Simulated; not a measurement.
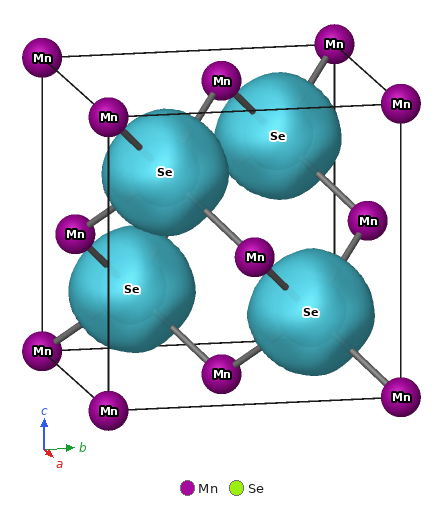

Figure 1: MnSe. Isosurface of the electron localisation function at 0.7 (cyan), seen slightly off an axis. Core shells and regions of very low density are left out. Sticks mark near contacts.

Space group F-43m; computed pressure about 10 GPa in this cell; spin-polarised.

The calculation used an electronic-structure code, DFT PBEsol, scalar-relativistic, plane waves, PAW.

Core electrons are frozen (PAW), and the valence fields are smoothed inside the atomic spheres.

> Identify the bonds, lone pairs and shells in this picture.

The surface consists of four regions wrapped around Se (the valence shell of each), counted in one cell of 8 atoms. Regions shared between cells count once. Profiles from the grid: Mn–Se (2.34 Å): the ELF is about 0.50 at the midpoint.

> How are the moments arranged in this solution?

Parallel moments, as they must be, since the calculation's own cell holds one magnetic site; site moments Mn: +3.4 μB (×4) in one cell of 8 atoms.

Run time: the PBEsol cell relaxation behind this (2 atoms in its input) took 2.5 min (wall time) on one thread of Arm Neoverse V1, with a peak memory of 0.5 GiB. The host was shared, and the program was a development build.
